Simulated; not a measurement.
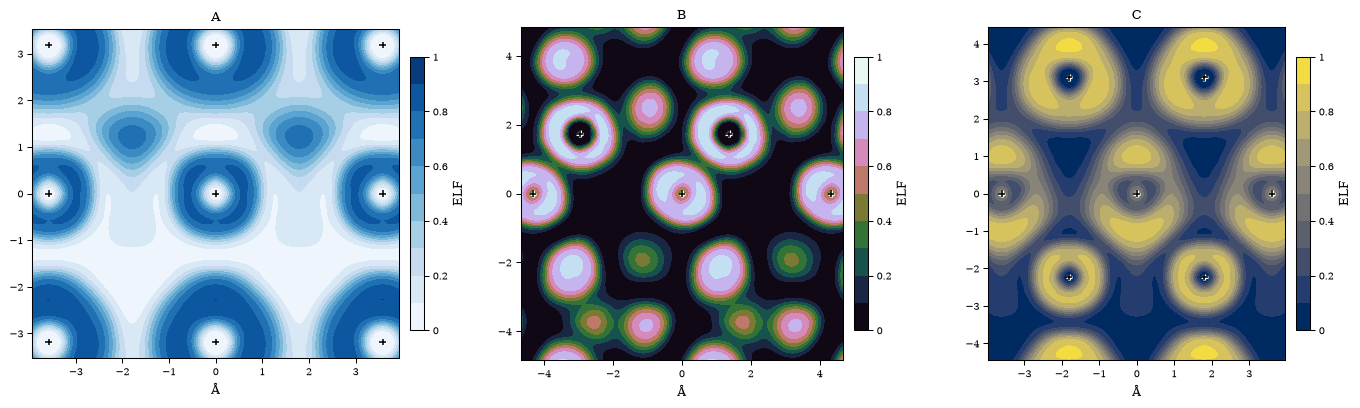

The electron localisation function of 3 systems, each on a plane through atoms (crosses mark nuclei in the plane).

The calculation used DFT, PAW plane waves, PBE.

System 1: PF3, the (110) plane of the conventional cell. Space group Pnma; built by placing these elements on a known structure type; not relaxed (largest force 0.9 eV/Å); computed pressure about −8 GPa in this cell.

System 2: ZrSiS, the (100) plane of the conventional cell. Space group P4/nmm; computed pressure about −5 GPa in this cell.

```cif
data_structure
_symmetry_space_group_name_H-M 'P 1'
_symmetry_Int_Tables_number 1
_cell_length_a 3.6071
_cell_length_b 3.6071
_cell_length_c 8.1998
_cell_angle_alpha 90.000
_cell_angle_beta 90.000
_cell_angle_gamma 90.000
_cell_volume 106.69
loop_
_atom_site_label
_atom_site_type_symbol
_atom_site_fract_x
_atom_site_fract_y
_atom_site_fract_z
_atom_site_occupancy
Si1 Si 0.00000 0.00000 0.00000 1
Si2 Si 0.50000 0.50000 0.00000 1
S1 S 0.00000 0.50000 0.62200 1
S2 S 0.50000 0.00000 0.37800 1
Zr1 Zr 0.00000 0.50000 0.27100 1
Zr2 Zr 0.50000 0.00000 0.72900 1
```

System 3: ZrS, the (100) plane of the conventional cell. Space group P4/nmm; not relaxed (largest force 0.5 eV/Å); computed pressure about −9 GPa in this cell.

```cif
data_structure
_symmetry_space_group_name_H-M 'P 1'
_symmetry_Int_Tables_number 1
_cell_length_a 3.5808
_cell_length_b 3.5808
_cell_length_c 6.3648
_cell_angle_alpha 90.000
_cell_angle_beta 90.000
_cell_angle_gamma 90.000
_cell_volume 81.61
loop_
_atom_site_label
_atom_site_type_symbol
_atom_site_fract_x
_atom_site_fract_y
_atom_site_fract_z
_atom_site_occupancy
Zr1 Zr 0.00000 0.50000 0.19000 1
Zr2 Zr 0.50000 0.00000 0.81000 1
S1 S 0.00000 0.50000 0.69000 1
S2 S 0.50000 0.00000 0.31000 1
```

Match each panel to its system.

Panel A is system 3, ZrS: the plane holds Zr and S. Panel B is system 1, PF3: the plane holds F and P. P–F (2.21 Å): the ELF peaks at about 0.85 in the valence shell of P, 0.7 Å from its nucleus, and drops to about 0.30 between the two atoms. Panel C is system 2, ZrSiS: the plane holds Si, S and Zr. Zr–Si (2.86 Å): the ELF peaks at about 0.80 in the valence shell of Si, 1.0 Å from its nucleus, and is about 0.45 at the midpoint.

Time and hardware: 3 timed runs behind this (inputs of 4 to 16 atoms) took 39 s to 2.8 min of wall time each, on one thread (processor not recorded). The program was a development build.
